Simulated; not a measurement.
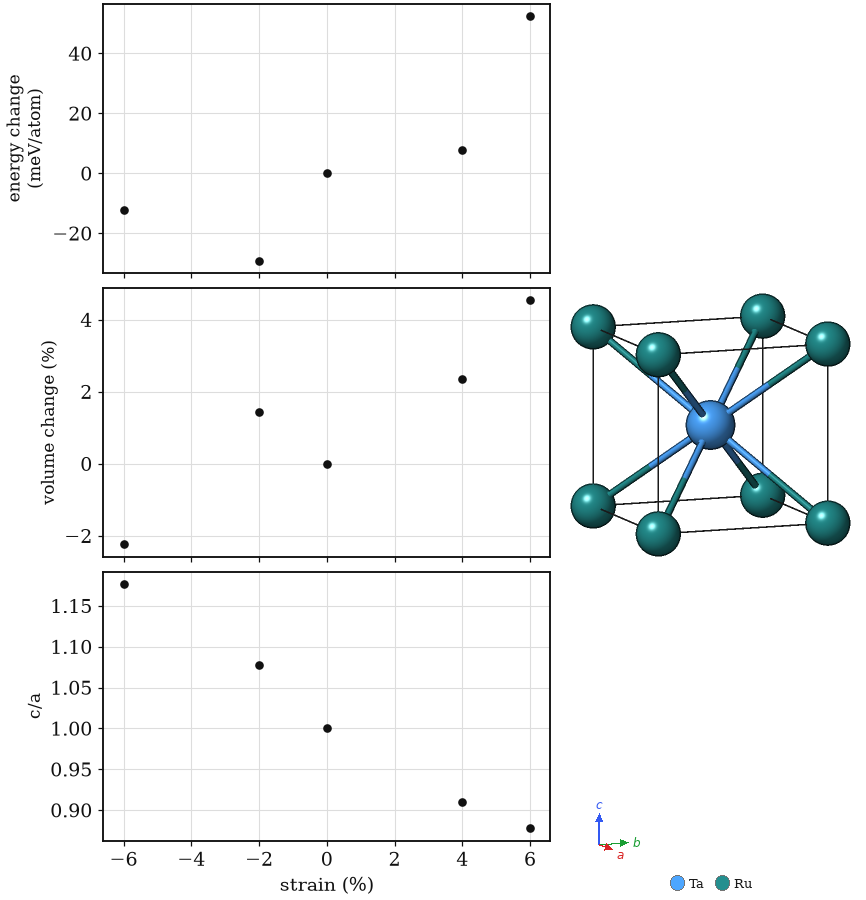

The plot gives the computed energy change, volume change and c/a against strain for TaRu, space group Pm-3m (No. 221). The cell is drawn beside the plot.

Starting cell:
```yaml
crystal:
  lattice:
    - [3.15486, 0.00000, 0.00000]
    - [0.00000, 3.15486, 0.00000]
    - [0.00000, 0.00000, 3.15486]
  atoms:
    - { symbol: Ta, position: [0.50000, 0.50000, 0.50000] }
    - { symbol: Ru, position: [0.00000, 0.00000, 0.00000] }
```

Calculation: energy, stress and cell of a relaxed crystal along a series of strains, atoms and what the cell freedom names relaxed within the symmetry; plane waves with PAW datasets, Γ-centred k mesh; energies extrapolated to zero smearing. Level: r2SCAN, no spin polarisation.

wave cutoff 500 eV; k mesh 16×16×16; occupations Gaussian; smearing width 0.1 eV; strain kind biaxial in the ab plane; cell freedom length and tilt of c free.

The points at strain −4 % and 2 % are left out of the plot. What values does the calculation give there?

```csv
strain (%),energy change (meV/atom),volume change (%),c/a
-4,-37.09,-0.31,1.1268
2,-9.23,0.17,0.9439
```

Caveats: given cell is unstable to this strain.

Wall time of the runs with 2 atoms in the input: r2SCAN single point, 6.3 s; r2SCAN cell relaxation (6 runs), 90 s to 1.8 min each. They ran on one thread of Intel Xeon 6975P-C (Granite Rapids). Each time covers all that its run computed. The hosts were shared with other jobs. The program was a development build.
